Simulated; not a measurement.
Input structure:

```xyz
20
Lattice="9.8977 0.0000 0.0000 0.0000 5.5079 0.0000 -3.2992 0.0000 4.8534" Properties=species:S:1:pos:R:3 pbc="T T T"
In    0.8248    1.3770    0.3456
In    2.4744    4.1309    2.0811
In    0.8248    1.3770    4.5078
In   -0.8248    4.1309    2.7723
O     2.4744    2.4974    3.6401
O    -1.0067    2.1937    3.6401
O     1.0067    4.9477    3.6401
O     9.0729    0.2565    1.2134
O     2.6563    0.5602    1.2134
O     0.6429    3.3142    1.2134
In    5.7736    4.1309    0.3456
In    7.4232    1.3770    2.0811
In    5.7736    4.1309    4.5078
In    4.1240    1.3770    2.7723
O     7.4232    5.2513    3.6401
O     3.9421    4.9477    3.6401
O     5.9556    2.1937    3.6401
O     4.1240    3.0105    1.2134
O     7.6052    3.3142    1.2134
O     5.5917    0.5602    1.2134
```

> Summarise the structure in words.

Chemical formula In2O3. The symmetry is that of C2/c (No. 15), on a base-centred monoclinic lattice. Atoms per cell: 20 (8 In, 12 O). The polyhedra are InO6 octahedra; they share corners, edges and faces. Each In atom has six O in a distorted octahedral arrangement at 2.13 to 2.29 Å around it. Around each O lie four In at 2.13 to 2.29 Å. Some metal-metal contacts may not be counted. The bonds build a three-dimensional framework.

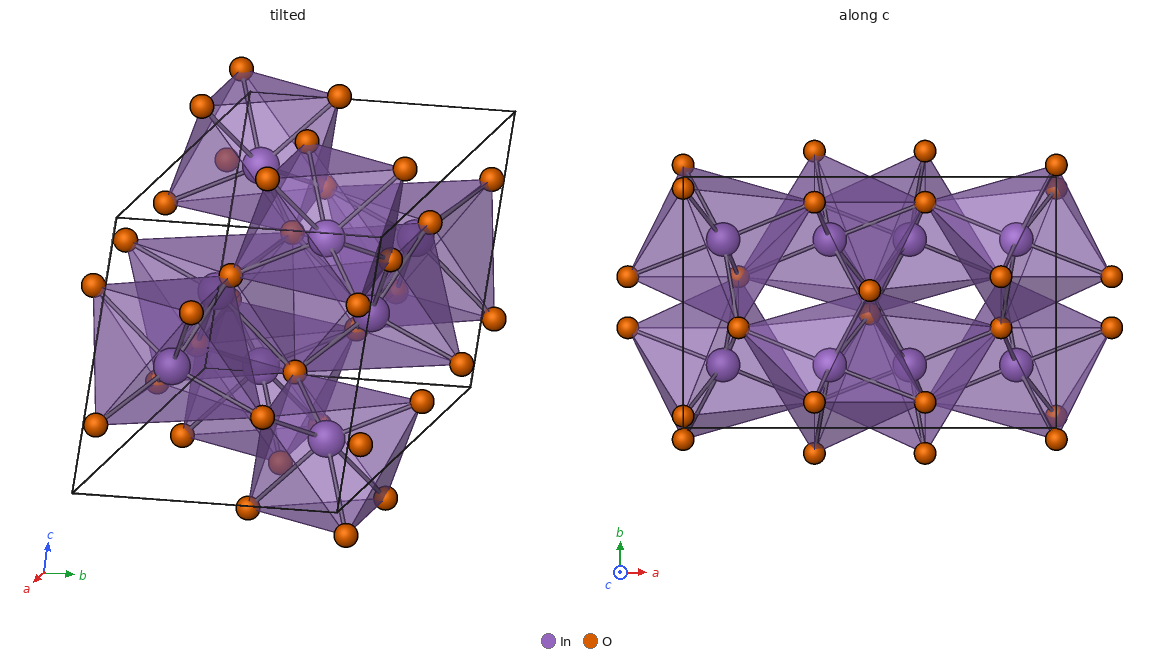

The figure gives a polyhedral picture of the atoms, viewed slightly off an axis and along the c axis. The wireframe shows the conventional unit cell. A few atoms beyond the faces are included.

The structure was taken from a structure as deposited in the Crystallography Open Database. The cell was then strained or its atoms displaced on purpose. It was run through an electronic-structure code as a DFT input.

At this level of theory the cell isn't at rest (stretched, at -6 GPa), so its distances can differ from those at equilibrium, the more so the softer the solid.

Run time: the r2SCAN single point behind this (10 atoms in its input) needed 19 s on 2 threads of Intel Xeon Platinum 8488C (Sapphire Rapids), with a peak memory of 1.1 GiB. Command: `dft run input.yaml --threads 2 --pin off --max-ram 5120MiB --backend cpu --events-out ev --progress --plain --runs-dir out`. The host was shared, and the program was a development build.
